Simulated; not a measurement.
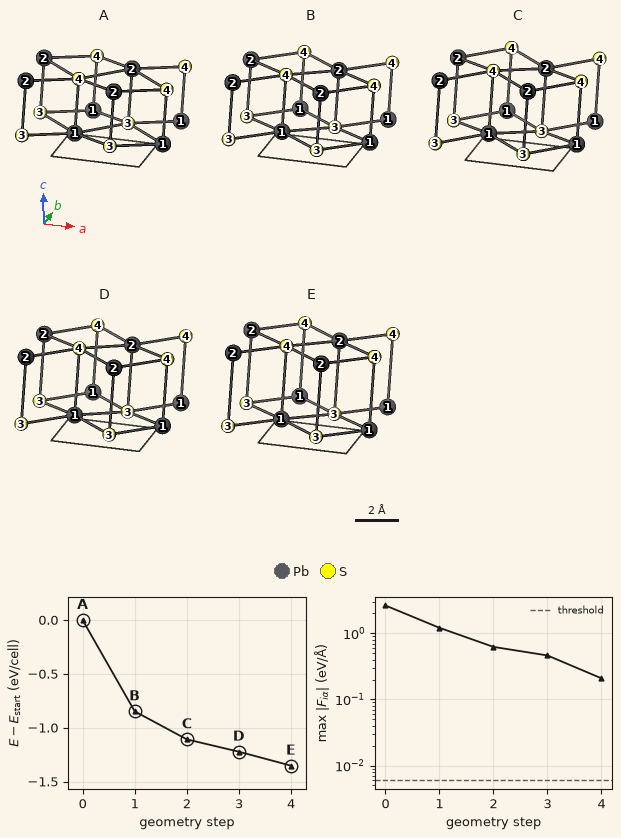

Frames of a relaxation of crystalline PbS (set up in C2/m) (coarse preliminary run), marked on the history of the run. A ball-and-stick model of the cell of the calculation, outlined in the plane, without the vacuum, seen slightly off an axis.

Case: as before, with the keys of group typo set back to the reference's.

All numbers below come from DFT PBE, scalar-relativistic, plane waves, PAW. Set-up: plane-wave cutoff 420 eV; k-point mesh 1 × 1 × 1; occupations fixed; no spin polarisation; atoms relaxed in a fixed cell; force threshold 0.006 eV/Å; at most 5 steps.

> What happens along the run?

The relaxation stopped without meeting its thresholds, so the last structure isn't shown to be converged. It used up its limit of 5 steps. Over 4 geometry steps the energy falls by 1.352 eV per cell of the calculation. Largest force component: 2.6 eV/Å at the start, 0.21 eV/Å at the end. The largest moves relative to the structure's centre, 0.57 Å, are those of S3 and S4. S3 goes along the normal (−c). By element the largest moves are S 0.57 Å, Pb 0.33 Å. The cell doesn't change. Some distances before and after: Pb1–S4 2.659 → 3.566 Å, Pb1–S3 2.989 → 2.983 Å. Bond angles that change, for instance: Pb1–S3–Pb1 172.5° → 178.4°, S3–Pb1–S3 172.5° → 178.4°. The space group stays C2/m (No. 12). The run took about 8 core-seconds on a shared host. From step 0 to 1: S atoms move most (0.19 Å), energy −0.848 eV per cell of the calculation. From step 1 to 2: S atoms move most (0.20 Å), energy −0.260 eV per cell of the calculation. From step 2 to 3: Pb atoms move most (0.13 Å), energy −0.115 eV per cell of the calculation. From step 3 to 4: Pb atoms move most (0.20 Å), energy −0.130 eV per cell of the calculation.
